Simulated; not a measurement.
# Run report: Pt, geometry relaxation (part 3 of 3)

Continued. System: Pt (slab, 16 atoms in the cell). Method: DFT PBE, scalar-relativistic, plane waves, PAW, no spin polarisation; cutoff 420 eV, 6×6×1 k-mesh, Gaussian smearing of 0.1 eV. The structure derives from an entry of the Crystallography Open Database. The input holds or restrains some coordinates. It belongs to a series of runs on one base structure; here: clean slab, lower half held.

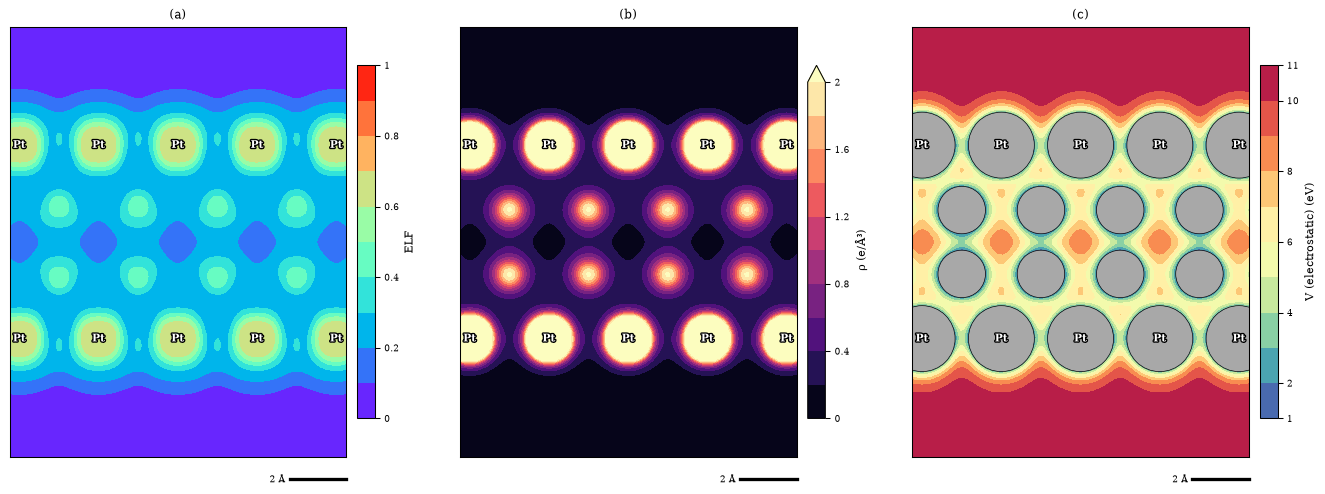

*(a) electron localisation function; (b) valence pseudo-density; (c) electrostatic potential energy of an electron on the (100) plane of the calculation cell, a cut from vacuum to vacuum. Grey discs, where drawn, cover atomic cores.*

Pt–Pt (2.81 Å): the density is about 0.35 e/Å³ at the midpoint; the ELF is about 0.30 at the midpoint; no localised pair between them. The density dies away to nearly zero in the vacuum. The strong features right at Pt lie inside the PAW spheres (semicore, d or f shells) and say nothing about bonding.

This output came from the following input.

The input:
```yaml
crystal:
  lattice:
    - [5.6145835605, 0.0, 0.0]
    - [-2.8072917802, 4.862371995, 0.0]
    - [0.0, 0.0, 23.8764324207]
  atoms:
    - { symbol: Pt, position: [0.3333333333, 0.1666666667, 0.3559995836] }
    - { symbol: Pt, position: [0.3333333333, 0.6666666667, 0.3559995836] }
    - { symbol: Pt, position: [0.8333333333, 0.1666666667, 0.3559995836] }
    - { symbol: Pt, position: [0.8333333333, 0.6666666667, 0.3559995836] }
    - { symbol: Pt, position: [0.6666666667, 0.3333333333, 0.4519998612] }
    - { symbol: Pt, position: [0.6666666667, 0.8333333333, 0.4519998612] }
    - { symbol: Pt, position: [0.1666666667, 0.3333333333, 0.4519998612] }
    - { symbol: Pt, position: [0.1666666667, 0.8333333333, 0.4519998612] }
    - { symbol: Pt, position: [0.0, 0.5, 0.5480001388] }
    - { symbol: Pt, position: [0.0, 0.0, 0.5480001388] }
    - { symbol: Pt, position: [0.5, 0.5, 0.5480001388] }
    - { symbol: Pt, position: [0.5, 0.0, 0.5480001388] }
    - { symbol: Pt, position: [0.3333333333, 0.6666666667, 0.6440004164] }
    - { symbol: Pt, position: [0.3333333333, 0.1666666667, 0.6440004164] }
    - { symbol: Pt, position: [0.8333333333, 0.6666666667, 0.6440004164] }
    - { symbol: Pt, position: [0.8333333333, 0.1666666667, 0.6440004164] }
basis:
  ecutwfc: 420
kpoints:
  mp_grid: { grid: [6, 6, 1] }
hamiltonian:
  xc: pbe
scf:
  occupations: { method: gaussian, width: 0.1 }
output:
  forces: true
  eigenvalues: true
  write_density: true
  write_potential: true
  elf: true
  volumetric_format: npy
relax:
  adjacent_minimum: "off"
  f_tol: 0.03
  max_steps: 70
  constraints: [{ sites: [0, 1, 2, 3, 4, 5, 6, 7] }]
efield:
  axis: 3
  dipole_correction: true
  ramp_width: 0.04
```

Launched with:
```bash
dft run input.yaml --threads 4 --pin off --max-ram 10240MiB --backend cpu --events-out ev --progress --plain --runs-dir out
```

Results in brief:

- outcome: converged under the restraints of the input
- electrons treated: 288
- free energy: −200363.3745 eV
- work function, top face: 5.72 eV
- work function, bottom face: 5.71 eV
- Fermi energy: 4.998 eV
- gap on the k-point mesh: none (metallic)
- final volume: 651.83 Å³
- work function (upper face): 5.72 eV
- largest force (length of the vector) at the end, held atoms and coordinates included: 0.047 eV/Å
- hardware: 4 threads of Arm Neoverse V1, 24 GiB of memory available, shared host
- wall time: 87 s (CPU time 5.8 min)
- peak memory: 2.4 GiB

Notes:

The program warns: the exchange-correlation potential is rough where the density is thin. Spin–orbit coupling is left out, which matters for Pt.
